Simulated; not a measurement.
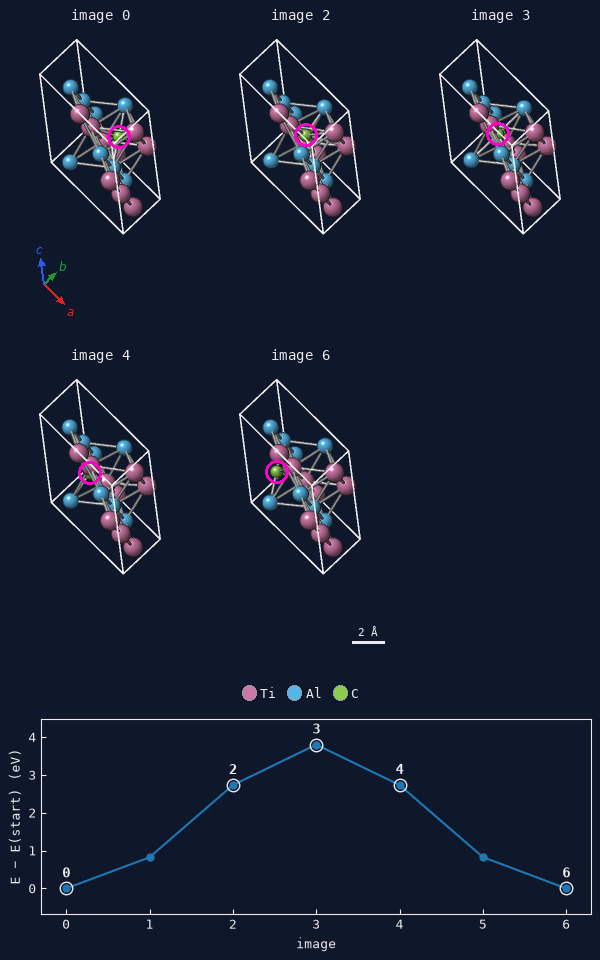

NEB run on a defect cell of composition Ti$_{8}$Al$_{8}$C (17 atoms in the cell). Images are numbered from 0 (start) to 6 (end). Style: ball-and-stick. Shown: the simulation cell (origin moved), slightly off an axis. The moving atom is ringed, with any periodic copies. Bonds to atoms that aren't drawn are left out.

These are results of DFT PBE, scalar-relativistic, plane waves, PAW, not measurements. Set-up: plane-wave cutoff 420 eV; k-point mesh 4 × 4 × 4; Gaussian smearing 0.1 eV; 5 movable images; climbing image.

Q: Describe the mechanism and the energy profile.

A: The C atom travels furthest, 2.82 Å from end to end, along [−2 −1 −1], on a straight line. At the highest image its nearest neighbour (Ti) is 1.90 Å away, against 2.06 Å at the start, and the surrounding atoms stand up to 0.44 Å off the mean of their end positions. The two ends have the same energy, and the highest point, image 3, lies 3.80 eV above the start. The band converged in 6 iterations. The largest component of the band force went from 19 to 0.028 eV/Å. The climbing image converged on the top of the path. Its curvatures weren't checked.

Limits of the set-up: the periodic images lie only 7.0 Å apart, so the values are limited by the cell's size.

Cost: 5.9 min on 4 threads of Intel(R) Xeon(R) 6975P-C (Granite Rapids), on a shared host, peak memory 3.1 GiB.
